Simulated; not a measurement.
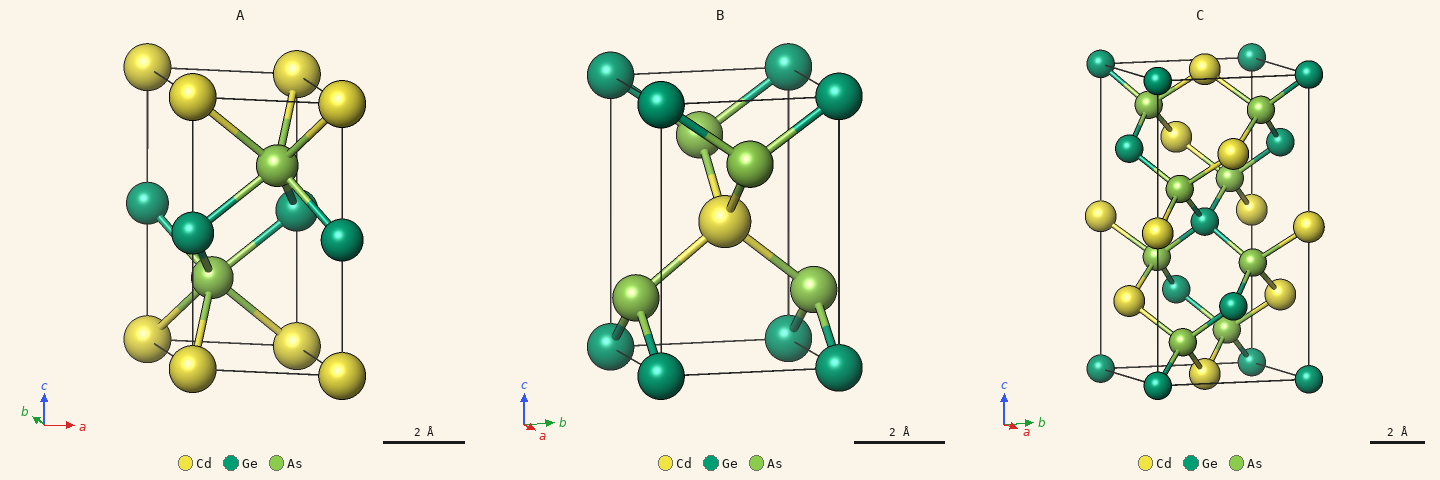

Three structures of CdGeAs₂, each relaxed to rest (conventional cells in solid outline, small ones repeated, each panel with its own scale). Method: DFT PBE, scalar-relativistic, plane waves, PAW, without spin polarisation.

Give the type and space group of each panel.

Answer. A: 4 atoms a cell on a primitive hexagonal lattice, P-3m1; B: 4 atoms a cell on a primitive tetragonal lattice, P-4m2; C: chalcopyrite, I-42d.

Which of these is lowest in energy, and how far above it do the others lie?

Answer. C, then B (+62 meV/atom) and A (+227 meV/atom), energies at zero smearing.

Collect the results in a table.

Answer.
| panel | structure | E − E(lowest) (meV/atom) | volume (Å³/atom) | gap (eV) |
| --- | --- | --- | --- | --- |
| C | I-42d | 0 | 26.3 | 0.12 |
| B | P-4m2 | 62 | 26.4 | metal |
| A | P-3m1 | 227 | 21.5 | metal |

Some of these may be structure types tried for this composition rather than known phases, and the most stable form need not be among them. Gaps are taken on the k-mesh, the band path or extra points of each run.

Time and hardware: 3 timed runs behind this (PBE cell relaxation; inputs of 4 to 8 atoms) took 97 s to 5.4 min of wall time each, on 1 to 2 threads of various Arm Neoverse and Intel Xeon processors. The hosts were shared, and the program was a development build.
